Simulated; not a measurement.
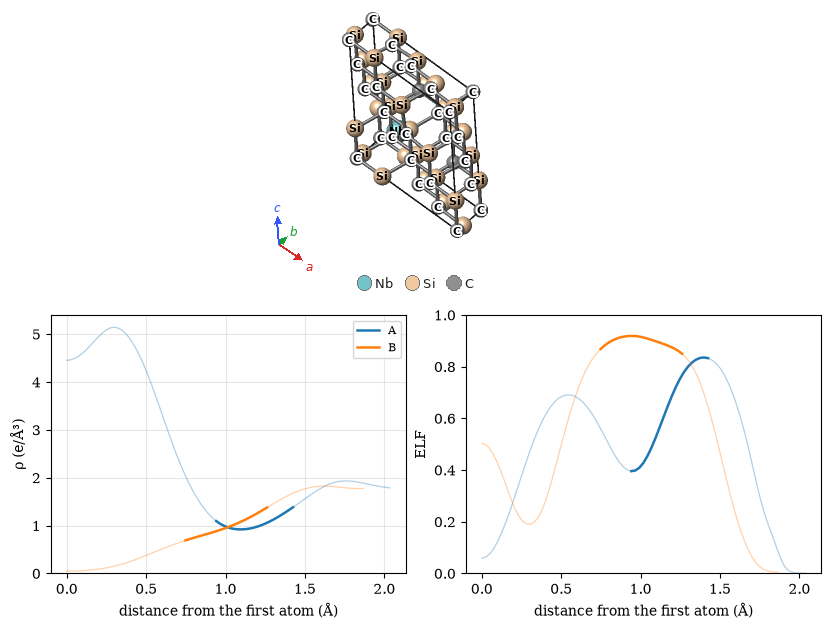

Figure. NbSi₁₅C₁₆ (cell with a defect). Valence pseudo-density and ELF along straight lines between neighbouring atoms. Thin, pale parts lie inside the atomic spheres. The structure is drawn too.

Spin-polarised.

The calculation used DFT PBEsol, scalar-relativistic, plane waves, PAW.

The density is the valence pseudo-density of a PAW calculation; it isn't the true density close to the nuclei.

Which curve belongs to which contact (Nb–C and Si–C)? The first atom named is at distance zero.

Answer. Curve A: Nb–C (2.04 Å): ρ is about 0.96 e/Å³ halfway; the ELF peaks at about 0.85 in the valence shell of C, 0.6 Å from its nucleus, and is about 0.45 at the midpoint. Curve B: Si–C (1.87 Å): the density is about 0.88 e/Å³ at the midpoint; the ELF peaks at about 0.90 between the atoms.

Cost: the PBEsol relaxation behind this (32 atoms in its input) took 33 s (wall time) on 8 threads of Arm Neoverse N1, with a peak memory of 1 GiB. The host was shared, and the program was a development build.
